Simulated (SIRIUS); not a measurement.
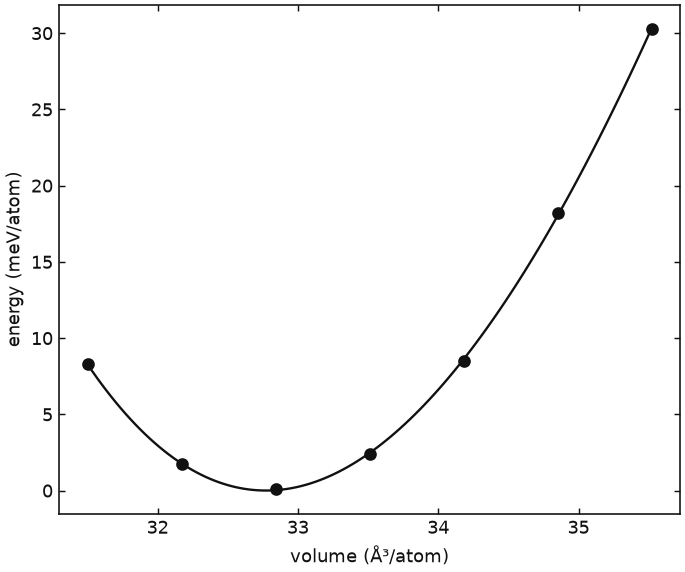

Caption: Energy against volume for PrBi, space group Fm-3m (No. 225).

A third-order Birch–Murnaghan fit gives V0 = 32.77 Å³/atom, B0 = 49.6 GPa and B′ = 5.1. The energy is 8.27 meV/atom at volume 31.50 Å³/atom and 30.29 meV/atom at 35.52 Å³/atom; the lowest computed point is at volume 32.84 Å³/atom (0.12 meV/atom).

Computed with SIRIUS 7.12.0: all-electron LAPW DFT, collinear spins; energies at scaled volumes of the given cell, shape and fractions fixed, counted from the fit's minimum, third-order Birch-Murnaghan fit. Level: PBEsol, collinear spin, no spin-orbit coupling.

```tsv
setting	value
k mesh	7×7×7
occupations	Fermi–Dirac
smearing width	0.05 eV
potentials	all electron FP LAPW
program settings	basis apw+lo standard, gk cutoff 3.51 1/bohr, pw cutoff 20 1/bohr
```

Cell as given: a = 4.559 Å, b = 4.559 Å, c = 4.559 Å, α = 60.00°, β = 60.00°, γ = 60.00°; 2 atoms.

Caveats: may lie on a higher state; spin-orbit coupling left out, heavy elements.

Time and hardware: the PBEsol equation of state behind this (2 atoms in its input) needed 38 min on one thread of Arm Neoverse V1. The host was shared, so the time is rough.
